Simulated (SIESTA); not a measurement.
# Ti2Ag: 7 runs along one coordinate

System: Ti2Ag (3 atoms in the cell).
Method: Kohn-Sham DFT of a periodic cell, PBEsol, PseudoDojo 0.4 standard, converted to PSML, no spin polarisation (SIESTA 5.4.2).

The 7 runs differ only in the geometry, by an even scaling of the cell at fixed fractional positions. The structure derives from a Materials Project entry.

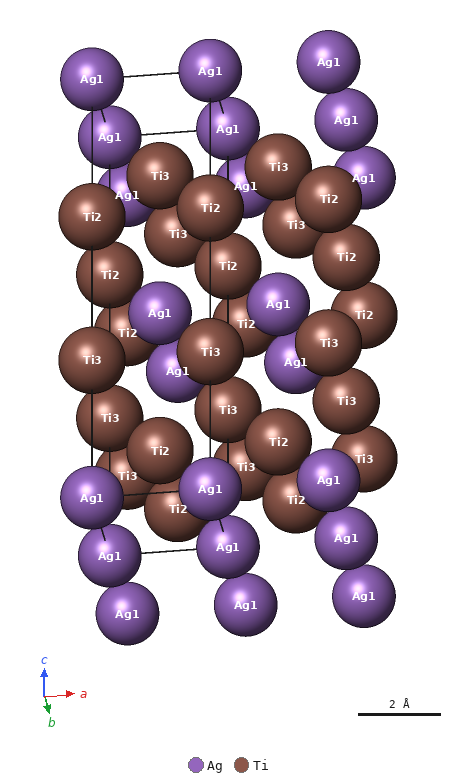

Figure 1. The structure of run 4 (spheres-only view of the cell 2 times as large as that of the calculation, set on its symmetry axes, repeated 2 × 2 × 1, seen at an oblique angle; atoms are numbered from 1 in the order of the input). An atom can appear more than once, as a periodic image.

## Input of run 4
```
SystemName                      Ti2Ag
SystemLabel                     Ti2Ag
NumberOfSpecies                 2
NumberOfAtoms                   3
%block ChemicalSpeciesLabel
  1  47 Ag
  2  22 Ti
%endblock ChemicalSpeciesLabel

LatticeConstant                 1.0 Ang
%block LatticeVectors
    -1.4726641200     1.4726641200     5.9119578700
     1.4726641200    -1.4726641200     5.9119578700
     1.4726641200     1.4726641200    -5.9119578700
%endblock LatticeVectors
AtomicCoordinatesFormat         Fractional
%block AtomicCoordinatesAndAtomicSpecies
     0.0000000000     0.0000000000     0.0000000000  1  Ag
     0.6715106200     0.6715106200     0.0000000000  2  Ti
     0.3284893800     0.3284893800     0.0000000000  2  Ti
%endblock AtomicCoordinatesAndAtomicSpecies

%block kgrid.MonkhorstPack
   13   0   0  0.0
    0  13   0  0.0
    0   0  13  0.0
%endblock kgrid.MonkhorstPack
XC.Functional                   GGA
XC.Authors                      PBEsol
PAO.BasisSize                   DZP
PAO.EnergyShift                 0.003 Ry
Mesh.Cutoff                     800 Ry
OccupationFunction              FD
ElectronicTemperature           0.05 eV
MaxSCFIterations                120
SCF.MustConverge                false
SCF.Mixer.Method                Pulay
SCF.Mixer.Weight                0.25
SCF.Mixer.History               8
SCF.DM.Tolerance                5.0e-05
SCF.H.Tolerance                 1.0e-03 eV
WriteForces                     true
Charge.Mulliken                 end
%block PAO.Basis
  Ag 5
  n=4 0 2
    2.721 0.000
  n=5 0 2
    7.906 0.000
  n=4 1 2
    3.101 0.000
  n=5 1 1
    7.906
  n=4 2 2
    5.119 0.000
  Ti 5
  n=3 0 2
    3.151 0.000
  n=4 0 2
    8.703 0.000
  n=3 1 2
    3.568 0.000
  n=4 1 1
    8.703
  n=3 2 2
    6.267 0.000
%endblock PAO.Basis
```

Command:
```bash
siesta < Ti2Ag.fdf > Ti2Ag.out 2>&1
```

Lattice vectors (Å) and fractional positions of run 4:
```
  -1.472664    1.472664    5.911958
   1.472664   -1.472664    5.911958
   1.472664    1.472664   -5.911958
Ag  0.000000  0.000000  0.000000
Ti  0.671511  0.671511 -0.000000
Ti  0.328489  0.328489 -0.000000
```

Run 6 differs from it as follows:
```diff
-    -1.4726641200     1.4726641200     5.9119578700
-     1.4726641200    -1.4726641200     5.9119578700
-     1.4726641200     1.4726641200    -5.9119578700
+    -1.4920435018     1.4920435018     5.9897557110
+     1.4920435018    -1.4920435018     5.9897557110
+     1.4920435018     1.4920435018    -5.9897557110
```

## Results, with one run withheld

```tsv
run	volume per atom (Å³)	free energy per atom, from the lowest run given (meV)	pressure (GPa)
1	16.070	8.12	4.82
2	16.412	1.13	1.79
3	16.753	0.00	−0.93
4	17.095	4.61	−3.34
5	17.437	14.09	−5.51
6	17.779	?	?
7	18.121	46.26	−9.26
```

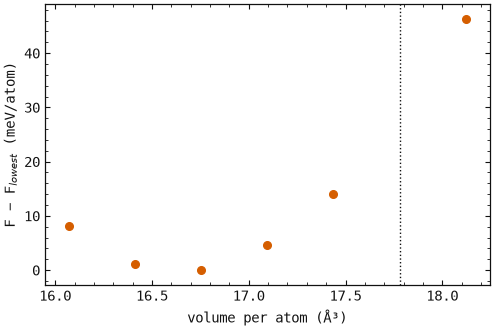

Figure 2. Free energy per atom of the runs given; the dotted line marks run 6.

Estimate the energy of run 6 from the others.

A cubic polynomial in V^(−2/3) (the Birch–Murnaghan form), fitted to the 6 runs given, misses them by at most 0.08 meV per atom. With x = V^(−2/3) − 0.15149 Å⁻², it reads F = 2.1776 − 2492.3 x + 6.4615e+05 x² − 4.4891e+05 x³ (meV per atom). At run 6 it gives 28.12 meV per atom, and the run itself gives 28.01. The slope of the fit gives a pressure −dF/dV of −7.57 GPa there, and the run prints −7.50 GPa. The two needn't agree exactly: the fit is approximate, and the printed stress carries an error of its own. The fit has its minimum at 16.641 Å³ per atom, where V d²F/dV² gives 130 GPa. Cell shape and fractional positions are held, so this is the stiffness under even scaling; the relaxed bulk modulus wasn't computed.

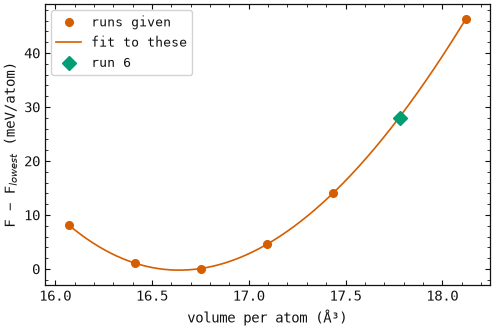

Figure 3. The fit and the withheld run.

## Some lines of the output (run 6)
```
[...]
outcell: Cell volume (Ang**3)        :     53.3374
stepf: Fermi-Dirac step function
siesta: Etot    =     -7398.223744
siesta: FreeEng =     -7398.258076
        iscf     Eharris(eV)        E_KS(eV)     FreeEng(eV)     dDmax    Ef(eV) dHmax(eV)
siesta: E_KS(eV) =            -7441.7312
siesta: E_KS - E_eggbox =     -7441.7312
siesta: Etot    =     -7441.731226
siesta: FreeEng =     -7441.747995
siesta:         Fermi =      -5.603856
siesta: Cell volume =         53.337428 Ang**3
    Orbital volume contribution        =           4.069818 eV
```

Notes: Points of doubt noted for this run: mulliken charges of long orbitals. With a small basis of atomic orbitals these values can differ much from converged plane-wave results.

Time and hardware: 7 timed runs behind this (PBEsol single point; inputs of 3 atoms) took 5.1 to 6.9 min of wall time each (median 5.5 min), on one thread of Arm Neoverse V1. The hosts were shared, so the times are rough.
